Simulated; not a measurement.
System: WS₂, space group P-3m1 (No. 164).

Starting cell:
```
CELL_PARAMETERS angstrom
3.14588 0.00000 0.00000
-1.57294 2.72441 0.00000
0.00000 0.00000 23.56746
ATOMIC_POSITIONS crystal
W 0.33333 0.66667 0.63458
W 0.66667 0.33333 0.36542
S 0.33333 0.66667 0.29895
S 0.66667 0.33333 0.56805
S 0.33333 0.66667 0.43195
S 0.66667 0.33333 0.70105
```

How it was computed, with an electronic-structure code: one atom of a crystal moved along a line, all else fixed, by plane-wave density functional theory with PAW datasets, free energies less that of the undisturbed cell; scalar-relativistic. Level: PBEsol, no spin polarisation.

| setting | value |
| --- | --- |
| wave cutoff | 420 eV |
| k mesh | 12×12×2 |
| occupations | Gaussian |
| smearing width | 0.05 eV |
| k shift | (0, 0, 0) (mesh steps) |
| start | relaxed |
| moved atom | 4 |
| direction | (0, 0, 1) (Cartesian unit vector) |

Predict the energy change and force along the direction (sum over moved atoms) against displacement. The displacement takes the values −0.300, −0.225, −0.150, 0.000, 0.075, 0.150, 0.225, 0.300 Å.

The energy rises on both sides of the starting structure, which is therefore the lowest of these points. The energy change is 0.66 eV/cell at displacement −0.300 Å and 1.01 eV/cell at 0.300 Å; the lowest computed point is at displacement 0.000 Å (0.00 eV/cell). The force along the direction (sum over moved atoms) falls from 3.8 eV/Å at displacement −0.300 Å to −7.2 eV/Å at 0.300 Å, and changes sign near 0.00 Å. The harmonic force constant k (E = k x²/2 near the start) is 18.5 eV/Å².

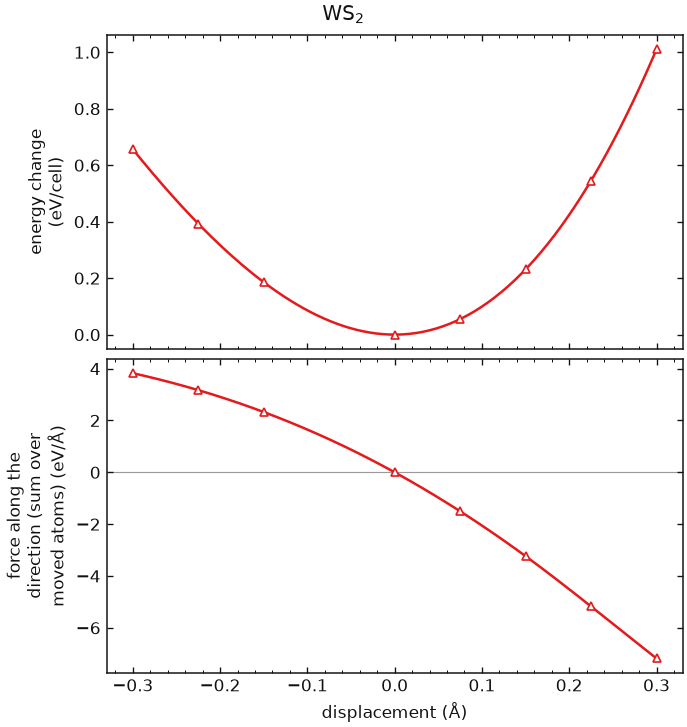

Limits of the calculation: gap closes along the scan on a mesh chosen for the insulator.

Cost: 8 of the runs behind this (PBEsol single point; inputs of 6 atoms) needed 13 to 17 s of wall time each (median 16 s), on one thread of Intel Xeon Platinum 8488C (Sapphire Rapids). Launch command: `dft run input.yaml --threads 1 --pin off --max-ram 2560MiB --backend cpu --events-out ev --progress --plain --runs-dir out`. The hosts were shared, and the program was a development build.
